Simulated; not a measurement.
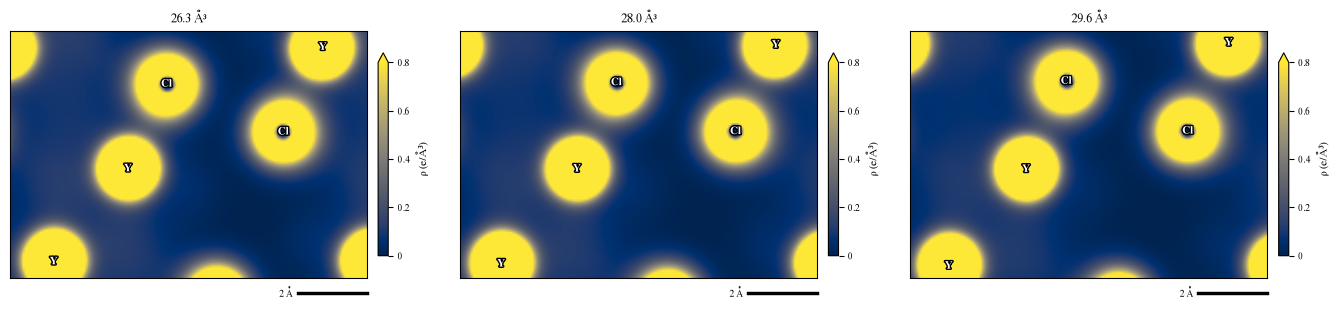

YCl. The valence pseudo-density of cells scaled evenly to different volumes (given per atom above each panel), on the (101̄) plane of each (indices in the axes of the cell below), at one length scale and on one colour scale.

Computed with Kohn-Sham DFT of a periodic cell, LDA, built-in PAW.

The largest cell:

```xyz
4
Lattice="3.8259 0.0000 0.0000 -1.9129 1.1044 9.3549 1.9129 -3.3133 0.0000" Properties=species:S:1:pos:R:3 pbc="T T T"
Y     3.8259   -2.2089    3.2696
Y     0.0000    0.0000    6.0853
Cl    1.9129   -1.1044    7.8123
Cl    1.9129   -1.1044    1.5426
```

| volume (Å³/atom) | Y–Cl contact in the plane (Å) | ρ at its midpoint (e/Å³) | pressure (GPa) | 
| --- | --- | --- | --- |
| 26.29 | 2.694 | 0.288 | 0.5 | 
| 27.97 | 2.750 | 0.259 | −2.5 | 
| 28.53 | 2.768 | ? | ? | 
| 29.65 | 2.804 | 0.235 | −4.7 | 

> What values belong in the row with question marks?

Over the known rows ln ρ falls by 1.85 per Å of Y–Cl distance (a least-squares line), which gives 0.251 e/Å³ at 2.768 Å; the calculation gives 0.251 e/Å³. For the pressure, a straight line in volume between the neighbouring rows gives −3.2 GPa; the calculation gives −3.3.

Cost: 4 timed runs behind this (LDA single point; inputs of 4 atoms) took 6.9 to 7.5 s of wall time each, on 2 threads of Arm Neoverse V1. Launch command: `dft run input.yaml --threads 2 --pin off --max-ram 5632MiB --backend cpu --events-out ev --progress --plain --runs-dir out`. The hosts were shared, so the times are rough. The program was a development build.
